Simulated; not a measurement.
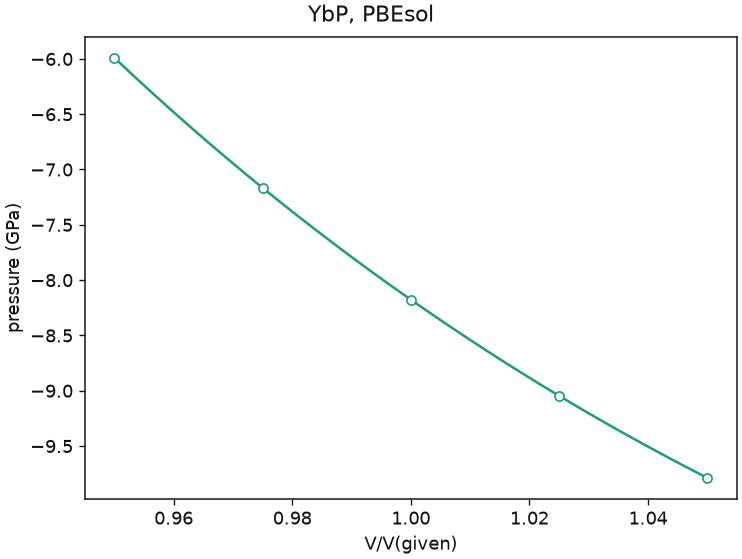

The figure shows the pressure against V/V(given) for YbP, space group Fm-3m (No. 225).

Cell as given: a = 4.101 Å, b = 4.101 Å, c = 4.101 Å, α = 60.00°, β = 60.00°, γ = 60.00°; 2 atoms.

Calculation: periodic Kohn-Sham DFT of a crystal at fixed atoms, scaled to the stated factor times the given cell; pressure positive in compression. Level: PBEsol.

```json
{"setting": "method", "value": "frozen-core PAW"}
{"setting": "relativity", "value": "scalar"}
{"setting": "k mesh", "value": "12×12×12"}
{"setting": "occupations", "value": "Fermi–Dirac"}
{"setting": "smearing width", "value": "0.03 eV"}
{"setting": "wave cutoff", "value": "420 eV"}
{"setting": "PAW set", "value": "soft_2"}
```

V(given) is 24.39 Å³/atom.

Question: Read off the course of the pressure.

Answer: It falls from −5.991 GPa at V/V(given) 0.950 to −9.789 GPa at 1.050.

Limits of the calculation: PAW files made with PBE; no spin-orbit coupling on heavy atoms; open f shell, the state may not be the lowest; the volumes run don't bracket the minimum of the energy, so any equilibrium value is extrapolated.

Timing: 5 timed runs behind this (inputs of 2 atoms) needed 5.2 to 13 s of wall time each (median 5.3 s), on one thread (processor not recorded). The program was a development build.
